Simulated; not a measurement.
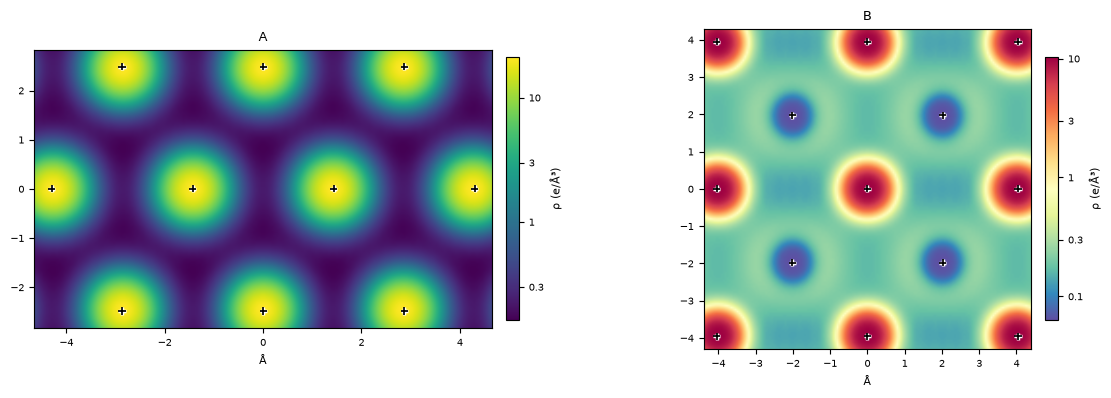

The valence electron density of 2 systems, each on a plane through atoms (crosses mark nuclei in the plane).

Theory: DFT PBEsol, scalar-relativistic, plane waves, PAW.

System 1: Ag, the (001) plane of the conventional cell. Space group P-3m1.

System 2: TiAl, the (110) plane of the conventional cell. Space group P4/mmm; a cell that goes back to a database of computed crystals (as listed there, or changed since), not necessarily the ambient phase; computed without spin polarisation.

**Match each panel to its system.**

Panel A is system 1, Ag: the plane holds Ag. Ag–Ag (2.87 Å): ρ is about 0.22 e/Å³ halfway. Panel B is system 2, TiAl: the plane holds Ti and Al. Ti–Al (2.83 Å): ρ is about 0.21 e/Å³ halfway.

Cost: of two timed runs behind this, the shorter took 20 s of wall time and the longer 80 s, on 1 to 2 threads of Arm Neoverse V2 or Intel Xeon Platinum 8375C (Ice Lake). Shared hosts; development build.
